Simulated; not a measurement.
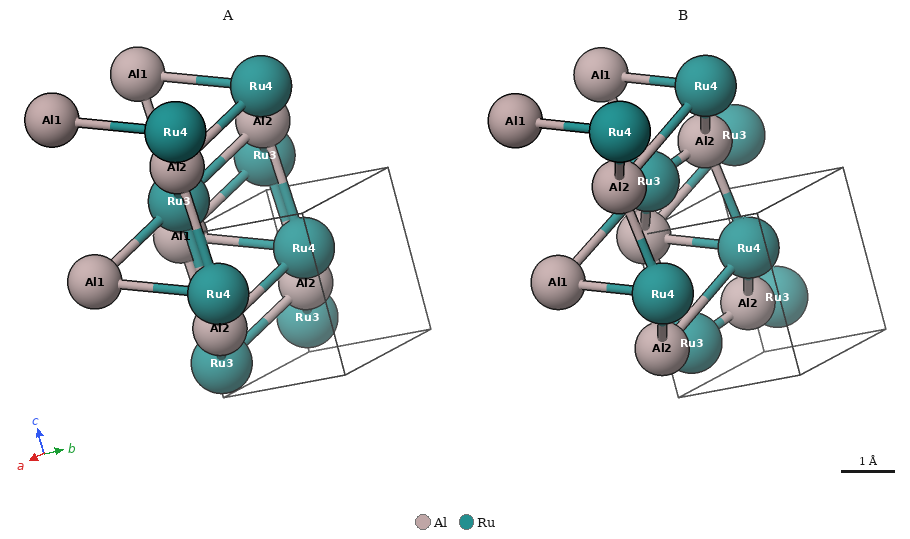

Two geometries of solid AlRu (set up in P1), drawn at one scale. One is the start of a relaxation, the other its converged end. A ball-and-stick model of the cell of the calculation, reduced to other axes, repeated 2 × 1 × 2 with one cell outlined, seen slightly off an axis. Lengths and directions refer to the drawn axes.

Method: DFT PBEsol, scalar-relativistic, plane waves, PAW. (plane-wave cutoff 420 eV; k-point mesh 10 × 10 × 10; occupations gaussian; smearing width 0.15 eV; no spin polarisation; cell and atoms relaxed; force threshold 0.01 eV/Å; at most 80 steps)

### Which one is relaxed?

Structure A is the relaxed one. Case: all atoms moved at random, sigma 0.25 Å for each component; relaxed back. The largest moves, 0.51 Å, are those of Al2 and Ru3. Al2 goes roughly along [−3 0 2]. Largest moves by element: Al 0.51 Å, Ru 0.50 Å. The lattice vectors keep their values. Near-neighbour distances that change, for instance: Al2–Ru3 1.624 → 2.578 Å, Al2–Ru3 (another image) 3.230 → 2.578 Å, Al2–Ru3 (another image) 3.020 → 2.578 Å, Ru3–Ru4 2.569 → 2.977 Å. New near contacts form, among them: Al2–Ru3 (3.23 → 2.58 Å). Bond angles that change, for instance: Ru3–Al2–Ru4 151.5° → 180.0°, Al1–Ru3–Al2 151.9° → 180.0°, Ru3–Al2–Ru3 135.1° → 109.5°. The space group (tolerance 0.01 Å) goes from P1 (No. 1) to Pm-3m (No. 221). The energy falls by 2615 meV per atom in 5 accepted moves (6 points after the start). The largest force component goes from 22 to 0.0001 eV/Å. Pressure: 70.11 GPa at the start and −0.03 GPa at the end. At 1 point the geometry stayed and the basis and grid were re-selected for the new cell (energy shift of less than 0.05 meV per atom at most each time). The run took 7.3 min on 1 thread of Arm Neoverse V1, with other jobs on the host, peak memory 0.81 GiB.
